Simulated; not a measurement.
The calculation's input:

```
crystal:
  lattice:
    - [2.8500700442, 0.0, 0.0]
    - [-1.4250350221, 2.4682330609, 0.0]
    - [0.0, 0.0, 4.6373165105]
  atoms:
    - { symbol: Al, position: [0.6666666667, 0.3333333333, 0.75] }
    - { symbol: Al, position: [0.3333333333, 0.6666666667, 0.25] }
basis:
  ecutwfc: 420
kpoints:
  mp_grid: { grid: [18, 18, 10] }
  band_path:
    path:
      - [[0.0, 0.0, 0.0], [0.5, 0.0, 0.0], [0.33333333, 0.33333333, 0.0], [0.0, 0.0, 0.0], [0.0, 0.0, 0.5], [0.5, 0.0, 0.5], [0.33333333, 0.33333333, 0.5], [0.0, 0.0, 0.5]]
      - [[0.5, 0.0, 0.5], [0.5, 0.0, 0.0]]
      - [[0.33333333, 0.33333333, 0.5], [0.33333333, 0.33333333, 0.0]]
    npoints: 14
hamiltonian:
  xc: pbesol
scf:
  occupations: { method: gaussian, width: 0.1 }
  n_extra_bands: 6
output:
  forces: true
  stress: true
  eigenvalues: true
  populations: true
  dos: { projected: true, de: 0.02, nscf_kmesh: { grid: [27, 27, 15] } }
  bader: true
  write_density: true
  write_potential: true
  elf: true
  volumetric_format: npy
```

Command:

```sh
dft run input.yaml --threads 1 --pin off --max-ram 2560MiB --backend cpu --events-out ev --progress --plain --runs-dir out
```

Below, planes, directions and counts refer to the conventional cell (a = 2.85 Å, b = 2.85 Å, c = 4.64 Å, α = 90.00°, β = 90.00°, γ = 120.00°).

Space group P6₃/mmc; a cell that goes back to a database of computed crystals (as listed there, or changed since), not necessarily the ambient phase.

All numbers below come from an electronic-structure code, DFT PBEsol, scalar-relativistic, plane waves, PAW.

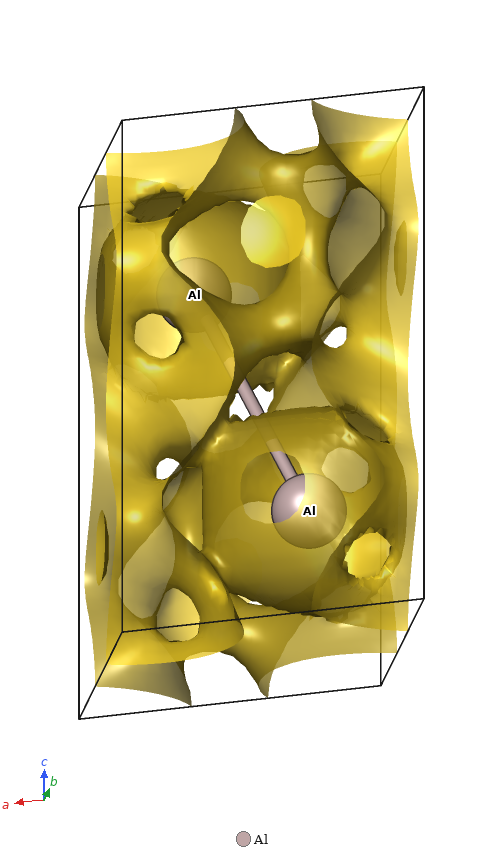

Al. Isosurface of the ELF at 0.55 (yellow), seen at an oblique angle. Core shells and regions of very low density are left out. Sticks mark near contacts.

In a PAW calculation such maps are meaningful between the atoms, not at the nuclei.

> Identify the bonds, lone pairs and shells in this picture.

The surface consists of one network that runs through the whole crystal, counted in one cell of 2 atoms. Regions shared between cells count once. There are no localised bonds or lone pairs at this value. Along the contacts the grid gives the following. Al–Al (2.84 Å): the ELF peaks at about 0.65 between the atoms.

> Metal or insulator at this level of theory?

It is gapless in this calculation (a metal or semimetal).

Timing: the PBEsol single point behind this (2 atoms in its input) took 23 s of wall time on one thread of Arm Neoverse V1, with a peak memory of 0.35 GiB. The host was shared with other jobs. The program was a development build.
